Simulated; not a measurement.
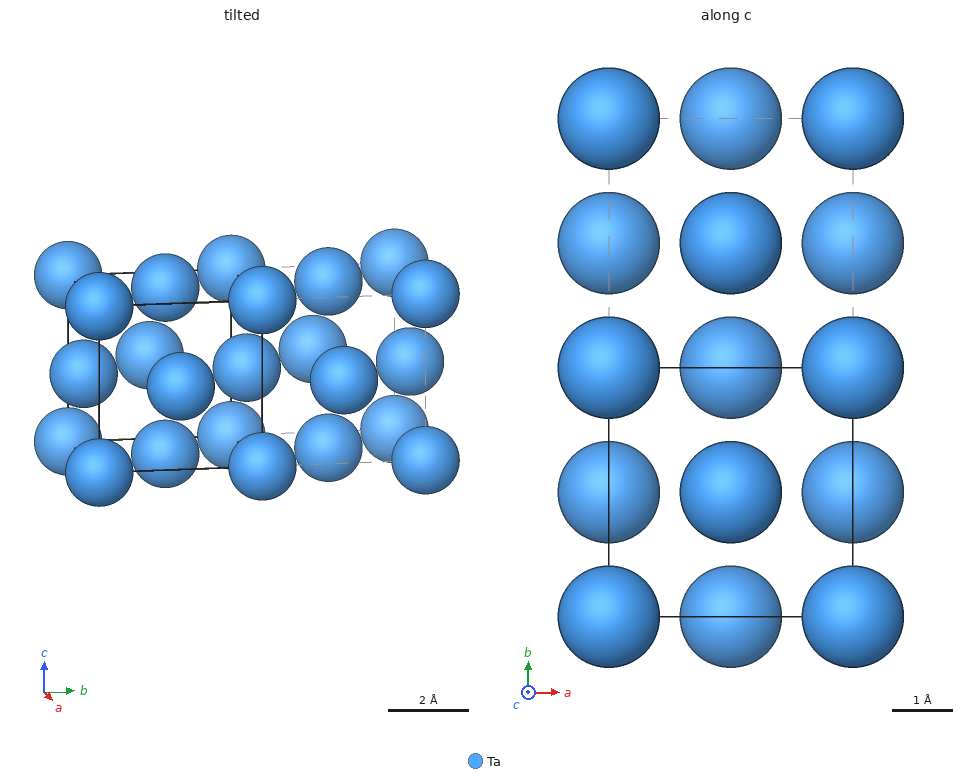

We look at a spheres-only model of the crystal slightly off an axis and along the c axis. The drawing covers 1×2×1 cells, and the solid lines enclose one conventional unit cell. Cell: a = 4.092 Å, b = 4.176 Å, c = 4.259 Å, α = 90.00°, β = 90.00°, γ = 90.00°.

The element is tantalum. The symmetry is that of Fmmm (No. 69), on a face-centred orthorhombic lattice. The cell holds four atoms. Ta is linked to twelve Ta in a cuboctahedral arrangement at about 2.9 to 3.0 Å.

Its origin is a structure as deposited in the Crystallography Open Database. The cell was then strained or its atoms displaced on purpose. An electronic-structure calculation with the program was run on it.

Run time: the PBEsol single point behind this needed 66 s of wall time on one thread of Intel Xeon at 2.5 GHz (Skylake/Cascade Lake), with a peak memory of 0.67 GiB. The host was shared, and the program was a development build.
